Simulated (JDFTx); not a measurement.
**A series of single points on LiBr**

System: LiBr (Fm-3m, 2 atoms in the cell).
Method: Kohn-Sham DFT of a periodic cell, PBEsol, PseudoDojo-SR-PBEsol-0.4.1-standard, no spin polarisation (JDFTx 1.7.0 (patched build)).

The 7 runs differ only in the geometry, by an even scaling of the cell at fixed fractional positions. The structure derives from an entry of the Crystallography Open Database.

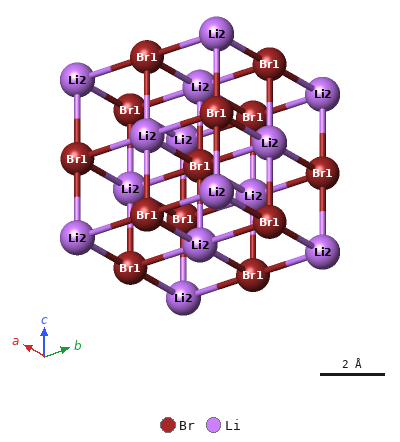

Figure 1. The structure of run 4 (ball-and-stick view of the cell 4 times as large as that of the calculation, set on its symmetry axes, seen at an oblique angle; atoms are numbered from 1 in the order of the input). An atom can appear more than once, as a periodic image.

### Input of run 4
```
lattice \
    0.0000000000     5.1979751647     5.1979751647 \
    5.1979751647     0.0000000000     5.1979751647 \
    5.1979751647     5.1979751647     0.0000000000
coords-type Lattice
ion Br     0.5000000000     0.5000000000     0.5000000000 1
ion Li     0.0000000000     0.0000000000     0.0000000000 1

ion-species pseudo/Br.upf
ion-species pseudo/Li.upf
elec-cutoff 37 296
elec-ex-corr gga-PBEsol
kpoint-folding 8 8 8
elec-smearing Fermi 0.0018374661
elec-n-bands 10
electronic-SCF nIterations 100 energyDiffThreshold 1e-09
electronic-minimize nIterations 30 energyDiffThreshold 1e-7
forces-output-coords Cartesian

dump-name run.$VAR
dump End Ecomponents EigStats BandEigs Kpoints Forces Stress
```

Command:
```bash
jdftx -c 1 -i LiBr.in -o LiBr.out
```

Lattice vectors (Å) and fractional positions of run 4:
```
   0.000000    2.750650    2.750650
   2.750650    0.000000    2.750650
   2.750650    2.750650    0.000000
Br  0.500000  0.500000  0.500000
Li  0.000000  0.000000  0.000000
```

Run 5 differs from it as follows:
```diff
-    0.0000000000     5.1979751647     5.1979751647 \
-    5.1979751647     0.0000000000     5.1979751647 \
-    5.1979751647     5.1979751647     0.0000000000
+    0.0000000000     5.2323998446     5.2323998446 \
+    5.2323998446     0.0000000000     5.2323998446 \
+    5.2323998446     5.2323998446     0.0000000000
```

### Results, with one run withheld

```csv
run,volume per atom (Å³),"free energy per atom, from the lowest run given (meV)",pressure (GPa),gap on the mesh (eV)
1,19.563,0.08,0.33,5.04
2,19.979,0.00,−0.28,4.94
3,20.395,1.41,−0.82,4.85
4,20.812,4.17,−1.31,4.77
5,21.228,?,?,?
6,21.644,13.12,−2.13,4.60
7,22.060,19.08,−2.47,4.53
```

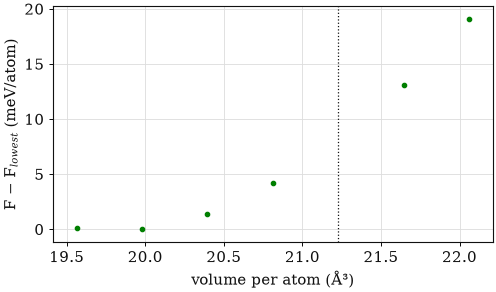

Figure 2. Free energy per atom of the runs given; the dotted line marks run 5.

Estimate the energy of run 5 from the others.

A cubic polynomial in V^(−2/3) (the Birch–Murnaghan form), fitted to the 6 runs given, misses them by under 0.01 meV per atom. With x = V^(−2/3) − 0.13260 Å⁻², it reads F = 3.3801 − 1731.4 x + 2.1046e+05 x² + 3.0965e+05 x³ (meV per atom). At run 5 it gives 8.11 meV per atom, and the run itself gives 8.11. The slope of the fit gives a pressure −dF/dV of −1.73 GPa there, and the run prints −1.74 GPa. The fit has its minimum at 19.791 Å³ per atom, where V d²F/dV² gives 28.8 GPa: the bulk modulus at this level, since symmetry fixes the shape and the positions. The gap on the mesh goes, without turning, from 5.04 eV in run 1 to 4.53 eV in run 7; run 5 has 4.68 eV. These are gaps of this functional on this mesh, which can miss the band edges; they aren't the measured gap.

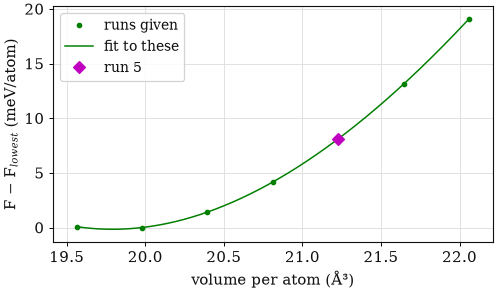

Figure 3. The fit and the withheld run.

### Some lines of the output (run 5)
```
[...]
unit cell volume = 286.505
     Etot =      -20.8166899181088851
        F =      -20.8166899181088851
	HOMO-LUMO gap: +0.172081
	Optical gap  : +0.172081 at state 0 ( [ +0.000000 +0.000000 +0.000000 ] spin 0 )
```

Cost: 7 timed runs behind this (PBEsol equation of state; inputs of 2 atoms) needed 26 to 47 s of wall time each (median 45 s), on one thread of Arm Neoverse V2. The hosts were shared with other jobs, which can slow a run.
